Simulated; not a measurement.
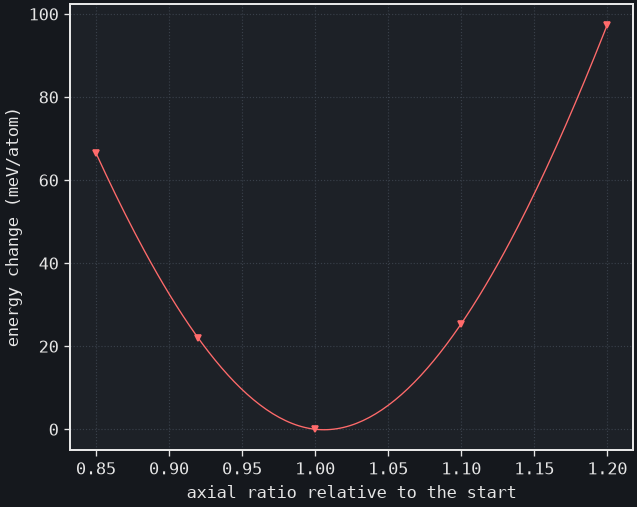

**Figure.** Energy change against relative axial ratio for Ge, space group Fmmm (No. 69).

The energy change is 66.54 meV/atom at relative axial ratio 0.85 and 97.44 meV/atom at 1.20; the lowest computed point is at relative axial ratio 1.00 (0.00 meV/atom), and no other minimum shows among the points.

Calculation: deformation of a crystal at fixed volume, lengths along the axis scaled against those across it, fractional coordinates fixed, by plane-wave density functional theory with PAW datasets, free energies less that of the undisturbed cell; scalar-relativistic. Level: PBE, no spin polarisation.

wave cutoff 420 eV; k mesh 14×14×14; occupations Gaussian; smearing width 0.15 eV; k shift (0, 0, 0) (mesh steps); start relaxed; path axial; axis direction (0, 0, 1) (Cartesian unit vector).

The given structure:
```yaml
crystal:
  lattice:
    - [0.00000, 2.89468, 5.05022]
    - [2.64935, 0.00000, 5.05022]
    - [2.64935, 2.89468, 0.00000]
  atoms:
    - { symbol: Ge, position: [0.77901, 0.77901, 0.22099] }
    - { symbol: Ge, position: [0.22099, 0.22099, 0.77901] }
    - { symbol: Ge, position: [0.27348, 0.72652, 0.27348] }
    - { symbol: Ge, position: [0.72652, 0.27348, 0.72652] }
```

Keep in mind: the atomic fractions, and in a volume scan the shape, are frozen while scaling, which makes layered, chain and framework solids too stiff.

Time and hardware: 5 of the runs behind this (PBE single point; inputs of 4 atoms) took 59 to 81 s of wall time each (median 67 s), on one thread of Intel Xeon Platinum 8259CL (Skylake/Cascade Lake). Launch command: `dft run input.yaml --threads 1 --pin off --max-ram 2560MiB --backend cpu --events-out ev --progress --plain --runs-dir out`. The hosts were shared with other jobs. The program was a development build.
